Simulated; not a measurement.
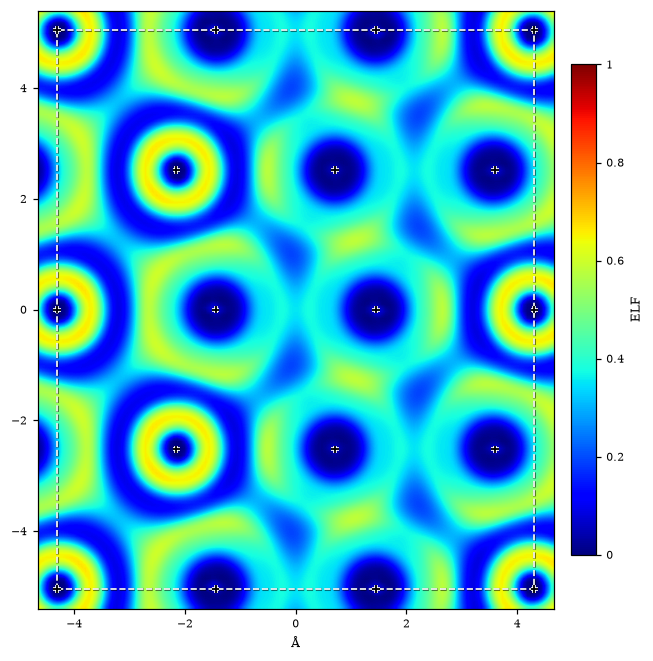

The electron localisation function on a plane through atoms (crosses mark nuclei in the plane).

All numbers below come from DFT r2SCAN, scalar-relativistic, plane waves, PAW.

Candidates:
A. W₂N₃, a = 4.99 Å, b = 8.59 Å, c = 5.34 Å, α = 90.00°, β = 108.33°, γ = 90.00°. Space group Cm; a cell that goes back to a database of computed crystals (as listed there, or changed since), not necessarily the ambient phase.
B. TiGe₂, a = 5.03 Å, b = 8.62 Å, c = 8.75 Å, α = 90.00°, β = 90.00°, γ = 90.00°. Space group Fddd; computed without spin polarisation.

Which candidate gave the map?

Answer. Candidate B: TiGe₂ on the (101) plane of the conventional cell, which holds Ti and Ge. Ti–Ge (2.62 Å): the ELF is about 0.40 at the midpoint. Ge–Ge (2.63 Å): the ELF reaches about 0.60 near the midpoint.

Cost: of two timed runs behind this (r2SCAN cell relaxation; inputs of 6 to 10 atoms), the shorter took 9.6 min of wall time and the longer 11 min, on 1 to 2 threads of Arm Neoverse V1 or Arm Neoverse V2. The hosts were shared with other jobs. The program was a development build.
